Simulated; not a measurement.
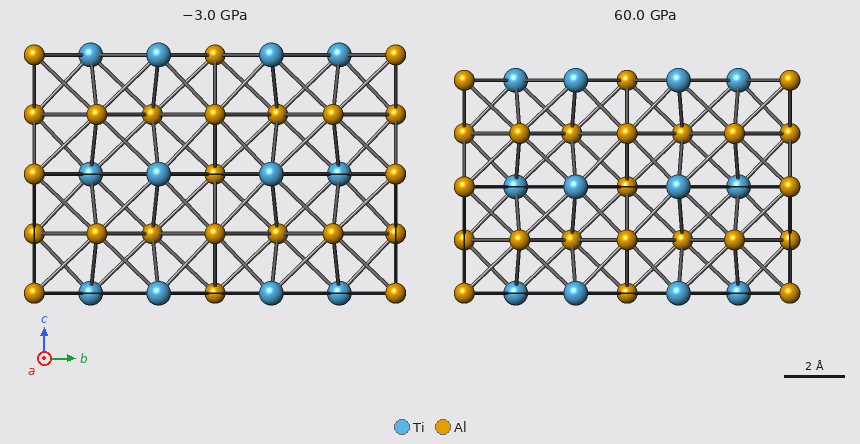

Crystalline TiAl$_{2}$ (set up in Cmmm), relaxed (cell and atoms) at several target pressures. The picture shows the first and the last member. Style: ball-and-stick. Shown: the conventional cell (2 times the calculation's cell), repeated 1 × 1 × 2 with one cell outlined, along the a axis. Lengths and directions refer to the drawn axes.

Computed with an electronic-structure code: DFT PBEsol, scalar-relativistic, plane waves, PAW. Set-up: plane-wave cutoff 420 eV; k-point mesh 10 × 10 × 10; occupations gaussian; smearing width 0.1 eV; no spin polarisation; cell and atoms relaxed; force threshold 0.008 eV/Å.

```tsv
pressure (GPa)	volume (Å³/atom)	a (Å)	b (Å)	c (Å)
−3.0	15.997	3.936	12.162	4.010
0.0	15.563	3.901	12.053	3.972
3.0	?	?	?	?
8.0	14.637	3.823	11.815	3.889
15.0	13.997	3.767	11.643	3.829
30.0	12.965	3.674	11.358	3.728
60.0	11.591	3.542	10.958	3.583
```

Q: Estimate the missing row from the others, and compare with the calculation.

A: Murnaghan's form V = V₀(1 + B′P/B₀)^(−1/B′), with V₀ = 15.563 Å³ from the row at zero pressure, fits the other rows with B₀ = 117 GPa and B′ = 3.48 (largest miss 0.010 Å³). At 3.0 GPa it gives 15.563 × (1 + 3.48 × 3.0/117)^(−1/3.48) = 15.185 Å³ per atom. The calculation gives 15.180 Å³/atom (a = 3.869 Å, b = 11.954 Å, c = 3.938 Å). The estimate is 0.005 Å³/atom too high. From the first member to the last: Ti–Ti 3.016 → 2.688 Å, Al–Al 2.909 → 2.586 Å, Al–Al 2.883 → 2.572 Å.

The whole series:

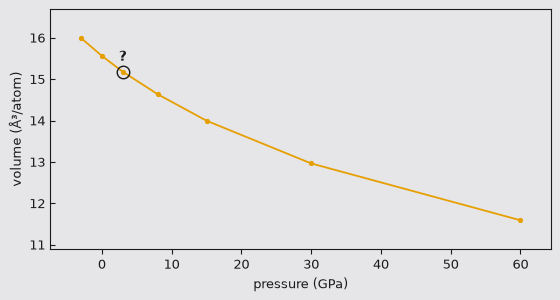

Whether another phase lies lower wasn't checked.

Run times: 7 of the runs behind this (inputs of 6 atoms) took 81 s to 2.7 min of wall time each (median 1.7 min), on one thread of AMD EPYC (Zen 3) or Intel Xeon Platinum 8259CL (Skylake/Cascade Lake). Of these: PBEsol cell relaxation, 2.7 min. Launch command: `dft run input.yaml --threads 1 --pin off --max-ram 2560MiB --backend cpu --events-out ev --progress --plain --runs-dir out`. The hosts were shared with other jobs. The program was a development build.
